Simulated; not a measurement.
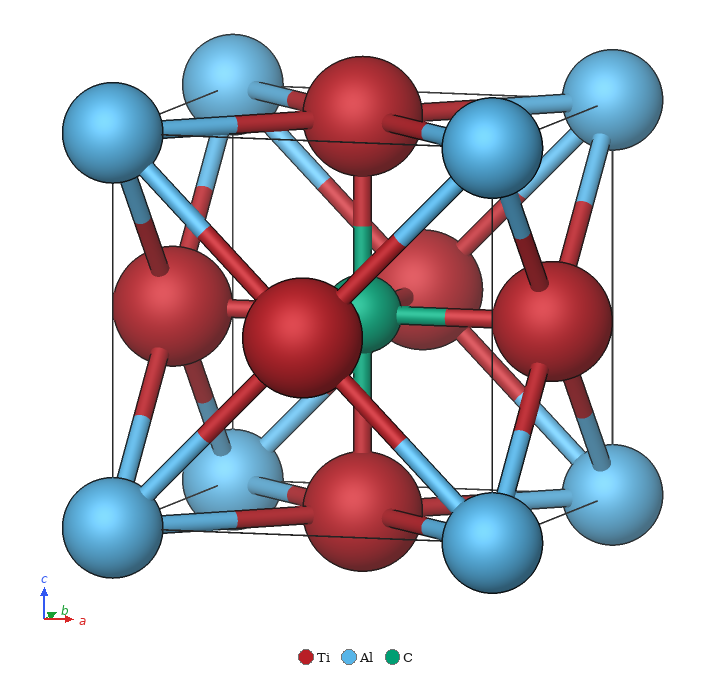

Crystal structure, ball-and-stick style, seen slightly off an axis. The box is the conventional unit cell; atoms on or close to its faces, edges and corners are drawn wherever they repeat.

Ti3AlC, cubic antiperovskite, space group Pm-3m (No. 221), a = 4.179 Å, b = 4.179 Å, c = 4.179 Å, α = 90.00°, β = 90.00°, γ = 90.00°. The structure was taken from a structure listed in the Materials Project. Earlier steps of the study may have refined or changed the cell and positions. It was the input of a calculation with the program.

This one geometry was computed with an electronic-structure code (DFT, plane waves, PAW) at three levels of theory: LDA, r2SCAN and PBE.

Which level gives the highest pressure at this volume, and what does that say about its equilibrium volume?

Highest: PBE (0.0 GPa), which points to the largest equilibrium volume. Lowest, with the smallest volume: LDA (-8.2 GPa). Levels within 0.5 GPa of each other can't be told apart.

How does the band gap change with the level of theory?

All levels give a metal.

Collect the results in a table.

| level | cutoff (eV) | k-mesh of the run's cell | gap (eV) | pressure (GPa) |
| --- | --- | --- | --- | --- |
| LDA | 420 | 8×8×8 | metal | -8.2 |
| r2SCAN | 500 | 8×8×8 | metal | -1.4 |
| PBE | 420 | 8×8×8 | metal | 0.0 |

Gaps are taken on the k-mesh, the band path or extra points of each run.

Wall time of the runs with 5 atoms in the input: LDA single point, 33 s; PBE single point, 35 s; r2SCAN single point, 44 s. They ran on one thread of Intel Xeon 6975P-C (Granite Rapids). Launch command: `dft run input.yaml --threads 1 --pin off --max-ram 2560MiB --backend cpu --events-out ev --progress --plain --runs-dir out`. Each time covers all that its run computed. The hosts were shared, and the program was a development build.
